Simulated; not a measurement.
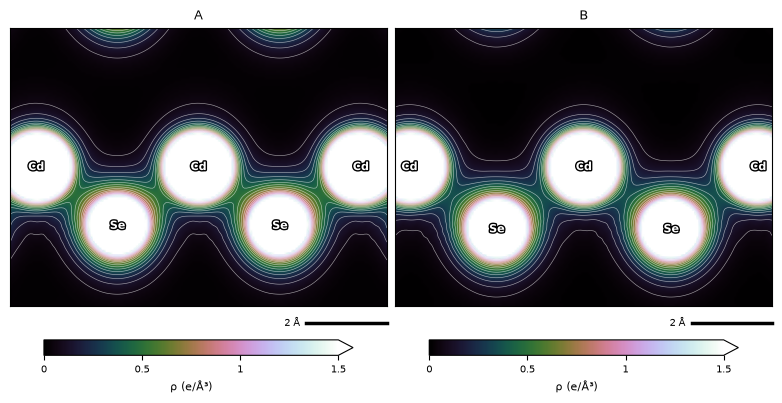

CdSe. The valence charge density (pseudo) of two cells that differ in size and shape, on the (101̄) plane of each (indices in the axes of the calculation cell), at one length scale and on one colour scale: B has 29.7 Å³ an atom and A 25.0.

Computed with DFT PBE, scalar-relativistic, plane waves, PAW.

Core electrons are frozen (PAW), and the valence fields are smoothed inside the atomic spheres.

The larger cell:

```cif
data_structure
_symmetry_space_group_name_H-M 'P 1'
_symmetry_Int_Tables_number 1
_cell_length_a 4.3235
_cell_length_b 4.3235
_cell_length_c 4.4425
_cell_angle_alpha 60.882
_cell_angle_beta 60.882
_cell_angle_gamma 60.000
_cell_volume 59.49
loop_
_atom_site_label
_atom_site_type_symbol
_atom_site_fract_x
_atom_site_fract_y
_atom_site_fract_z
_atom_site_occupancy
Cd1 Cd 0.00000 0.00000 0.00000 1
Se1 Se 0.75000 0.75000 0.75000 1
```

The smaller cell: a = 4.025 Å, b = 4.025 Å, c = 4.253 Å, α = 61.75°, β = 61.75°, γ = 60.00°.

Question: What changes from the larger cell to the smaller?

Answer: From the larger cell to the smaller, Cd–Se goes from 2.66 to 2.49 Å, and the density at its midpoint from 0.37 to 0.49 e/Å³; the pressure goes from 0.1 to 12 GPa; the Kohn–Sham gap goes from 0.47 eV to 0.70 eV.

Of two timed runs behind this (PBE single point; inputs of 2 atoms), the shorter took 5.8 s of wall time and the longer 7.1 s, on one thread of Intel Xeon 6975P-C (Granite Rapids). Launch command: `dft run input.yaml --threads 1 --pin off --max-ram 2048MiB --backend cpu --events-out ev --progress --plain --runs-dir out`. The hosts were shared, so the times are rough. The program was a development build.
